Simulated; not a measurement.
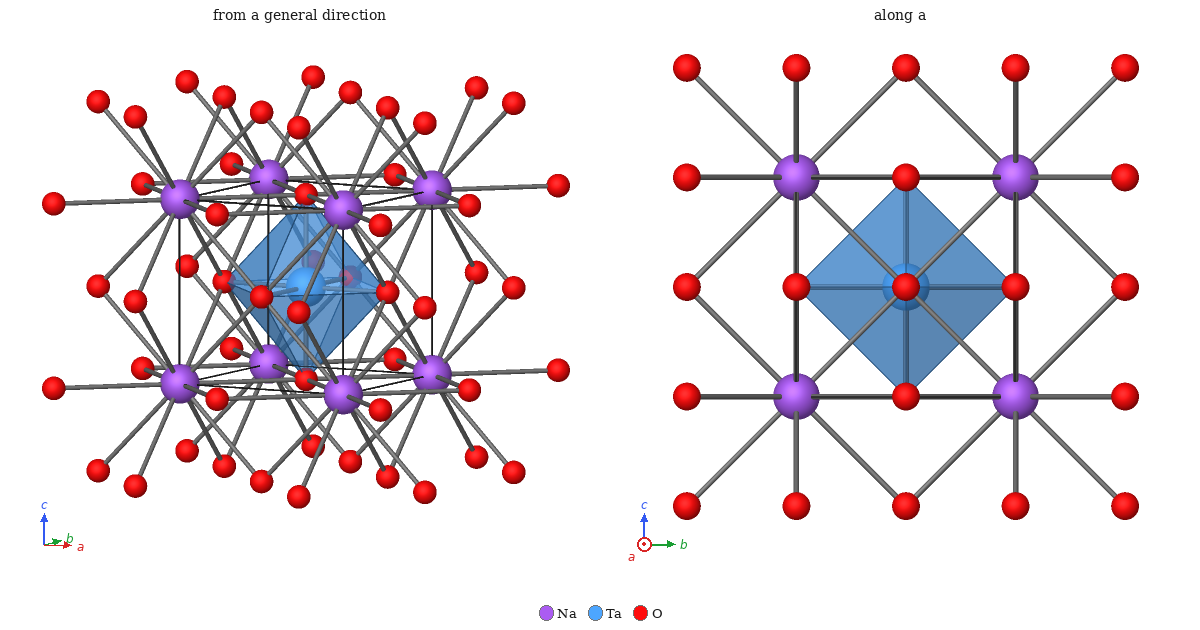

Structure drawing (polyhedral), viewed from a general direction and along the a axis. One conventional unit cell is framed, with atoms on its boundary repeated. Some neighbours outside the box are added.

Lattice: a = 3.977 Å, b = 3.977 Å, c = 3.977 Å, α = 90.00°, β = 90.00°, γ = 90.00°.

The composition is NaTaO₃.

Give the space group.

Answer. Pm-3m (No. 221), with Na on 1a, Ta on 1b and O on 3c.

What structure family is shown?

Answer. Cubic perovskite.

What does the coordination shell of Ta look like?

Answer. Six O in an octahedral arrangement at about 2.0 Å.

How do the bonded atoms link up through the crystal?

Answer. The bonds build a three-dimensional framework.

State the type of polyhedra and their mode of sharing.

Answer. The polyhedra are TaO6 octahedra; they share corners.

The initial geometry was a structure listed in the Materials Project. What is shown is the relaxed result from DFT PBE, scalar-relativistic, plane waves, PAW.

A run of the PBE cell relaxation behind this (5 atoms in its input) took 4.7 s of wall time on 4 threads of Intel Xeon 6975P-C (Granite Rapids), with a peak memory of 0.45 GiB. The host was shared, so the time is rough. The program was a development build.
